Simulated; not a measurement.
**A point defect in InSe: densities and their changes**

Supercell: a = 8.09 Å, b = 8.09 Å, c = 18.05 Å, α = 90.00°, β = 90.00°, γ = 120.00°.

These are results of DFT PBE, scalar-relativistic, plane waves, PAW, not measurements.

Core electrons are frozen (PAW), so the maps are meaningful between the atoms, not at the nuclei.

## 1. The defect

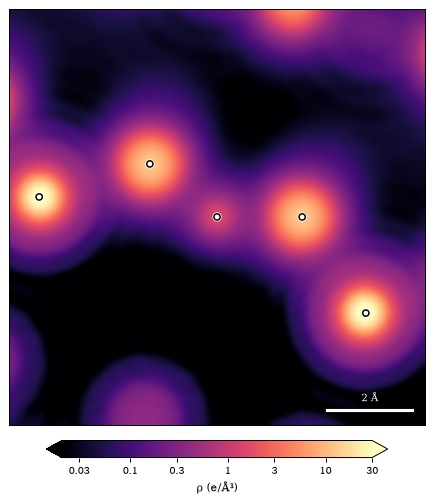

A point defect in InSe, in a 32-site supercell (relaxed): valence pseudo-density, on a plane through the defect site (centre) and two of its neighbours; periodic copies of the defect may show near the edges. Circles mark nuclei.

Host space group P-6m2; k mesh 3×3×1, Gaussian smearing of 0.05 eV; spin-polarised. The host cell comes from a database of computed structures, not from a measurement. Periodic copies of the defect are only 8.1 Å apart, so its states may overlap. The defect started at one place with small seeded moments; other sites and spin states weren't tried.

> Which defect is it: a selenium vacancy, H on a selenium site or interstitial H?

H on a selenium site: the site holds an atom whose density differs from that of its host twins. Counted by group (filled d shells left out), the cell holds 5 valence electrons fewer than the perfect one.

## 2. States near the Fermi level

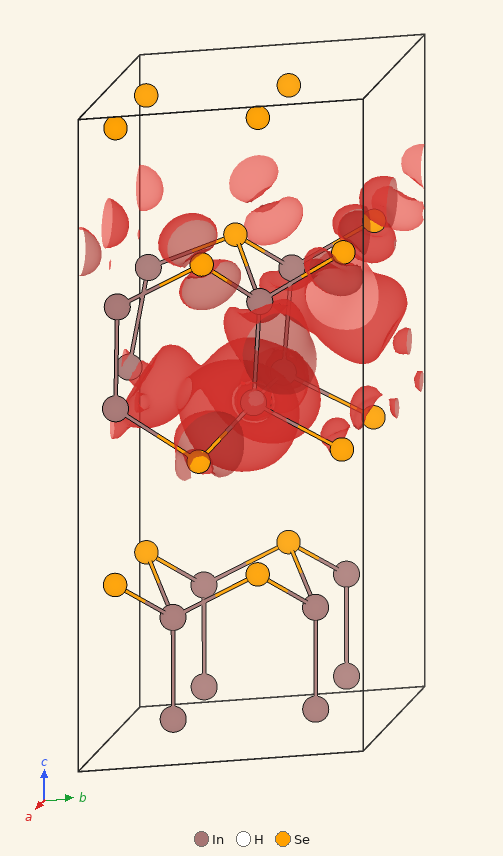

*H on a selenium site in InSe (32-site supercell, relaxed). Density of the Kohn–Sham states between −0.25 and +0.25 eV from the Fermi level, scaled to one electron: red surface at 0.004 1/Å³, in the supercell (defect at the centre) seen slightly off an axis.*

> Describe this state.

The summed density of these states is partly localised: about 60 % of it stands above the even share that like atoms far from the site hold, and about 35 % lies on the three atoms within 2.4 Å of the site, out of 32. The largest shares are on two In atoms 2.0 Å from the site (30 % together), one In atom 3.5 Å from the site (10 %), one Se atom 4.1 Å from the site (10 %) and one Se atom 6.2 Å from the site (under 10 %).
- Shares are sums over atomic cells sized by the Bader volumes.
- The cell has no gap at its Fermi level, and in so small a cell a shallow state also piles up near the site, so this doesn't show a bound level.
- Projected on a minimal set of atomic orbitals, a measure other than the cells, its character is In 5p (40 %), In 5s (30 %) and Se 4p (25 %).
- The window holds 1.6 one-electron states a cell.
- The perfect supercell's gap on this k mesh is 0.7 eV (semilocal functionals narrow gaps, and a coarse mesh can miss the band edges).

## 3. Changing the charge

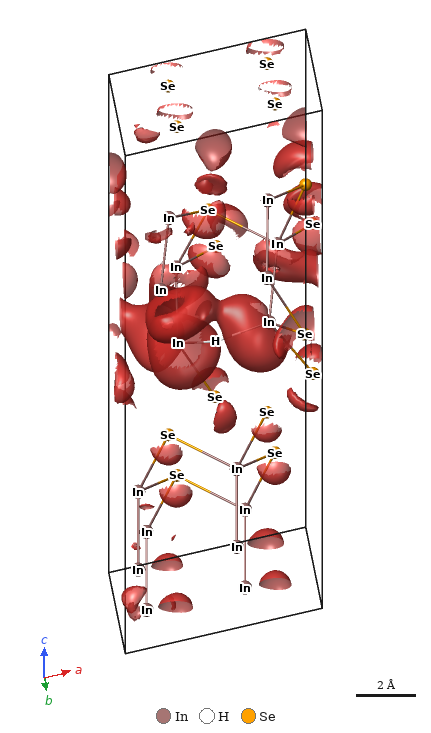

H on a selenium site in InSe (32-site supercell, charge −1 at the neutral defect's positions). Change of density from the neutral defect, for each electron added, positive where density is gained: red surfaces at +0.003, none at −0.003 1/Å³, in the supercell (defect at the centre) seen at an oblique angle (the regions close to the nuclei are left out). Cores are masked to 0.9 Å (In), 0.4 Å (H) and 0.8 Å (Se).

Host space group P-6m2; k mesh 3×3×1, Gaussian smearing of 0.05 eV; spin-polarised; the charge is compensated by a uniform background, with no correction for the cell's size. The H atom has relaxed 0.8 Å away from where it was put; distances are from its end position. The host cell comes from a database of computed structures, not from a measurement. Periodic copies of the defect are only 8.1 Å apart, so its states may overlap. The defect started at one place with small seeded moments; other sites and spin states weren't tried.

> Where does the charge come from or go?

The map is the change of the whole density, so it holds the host's screening as well as the carrier: about 10 % of it stands above the even share that like atoms far from the site hold, and about 10 % lies on the three atoms within 2.4 Å of the site, out of 32. The largest shares are on one In atom 3.5 Å from the site (under 10 %).
Shares are sums over atomic cells sized by the Bader volumes.
The moment goes from 0.3 to 0.0 μB; a value that isn't whole means levels partly filled, by the smearing or over the k-points.
The charged cell has no gap at its Fermi level and the moment changes by less than the charge: the charge is exchanged largely with partly filled bands or levels, so in this small cell it isn't a clean charge state of the defect, whatever the isolated defect does.
The neutral cell has no gap at its Fermi level: its highest electrons sit in a partly filled band, so moments needn't be whole; PBE's narrow gaps, its spreading of carriers and the small cell can add to this.

Run times: 10 min (neutral defect), 47 s (perfect supercell), 8.3 min (state densities) and 13 min (charged defect), on 4 threads of Arm Neoverse N1, with other jobs on the host.
